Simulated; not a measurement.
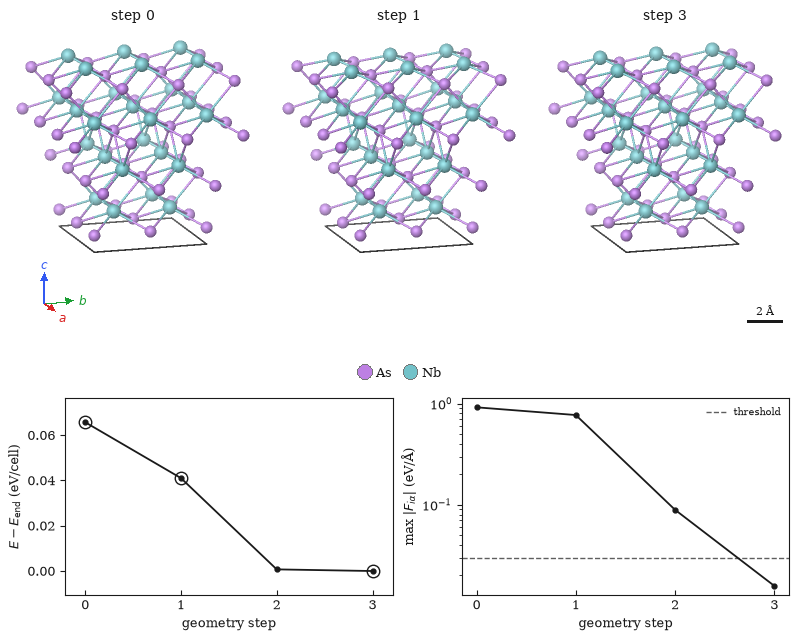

Frames of a constrained relaxation of a slab of composition NbAs (cut from the I4_1md phase), marked on the history of the run. Style: ball-and-stick. Shown: the 2 × 2 repeat of the cell, outlined in the plane, without the vacuum, slightly off an axis.

Case: clean slab, lower half held. The slab is the (0 0 1) face of NbAs. 4 atoms are held fixed.

The calculation used DFT PBEsol, scalar-relativistic, plane waves, PAW. Set-up: plane-wave cutoff 420 eV; k-point mesh 8 × 8 × 1; occupations gaussian; smearing width 0.1 eV; no spin polarisation; dipole correction; atoms relaxed in a fixed cell; force threshold 0.03 eV/Å; at most 70 steps.

Describe the path.

Answer. A Nb atom moves most: 0.12 Å along the normal (−c). By element the largest moves are Nb 0.12 Å, As 0.02 Å. The lattice vectors keep their values. Some distances before and after: Nb–Nb 3.370 → 3.260 Å, As–Nb 2.609 → 2.560 Å, As–Nb 2.603 → 2.615 Å. Bond angles that change, for instance: As–Nb–As 137.5° → 143.6°, Nb–As–Nb 137.5° → 143.6°, Nb–As–Nb 80.6° → 78.1°. After 3 geometry steps the energy has fallen by 65.7 meV per cell of the calculation. The largest force component left free by the constraints goes from 0.92 to 0.016 eV/Å. From step 0 to 1: a Nb atom moves most (0.19 Å), energy −24.7 meV per cell of the calculation. From step 1 to 3: a Nb atom moves most (0.07 Å), energy −41.0 meV per cell of the calculation.

```csv
step,"E − E(0), meV/atom","largest force component, eV/Å"
0,0.00,0.9205
1,-3.08,0.7723
2,-8.12,0.0892
3,-8.22,0.0158
```

A run of the PBEsol relaxation behind this (8 atoms in its input) took 1.7 min (wall time) on 2 threads of Arm Neoverse V2, with a peak memory of 0.79 GiB. The command was `dft run input.yaml --threads 2 --pin off --max-ram 5120MiB --backend cpu --events-out ev --progress --plain --runs-dir out`. The host was shared, so the time is rough. The program was a development build.
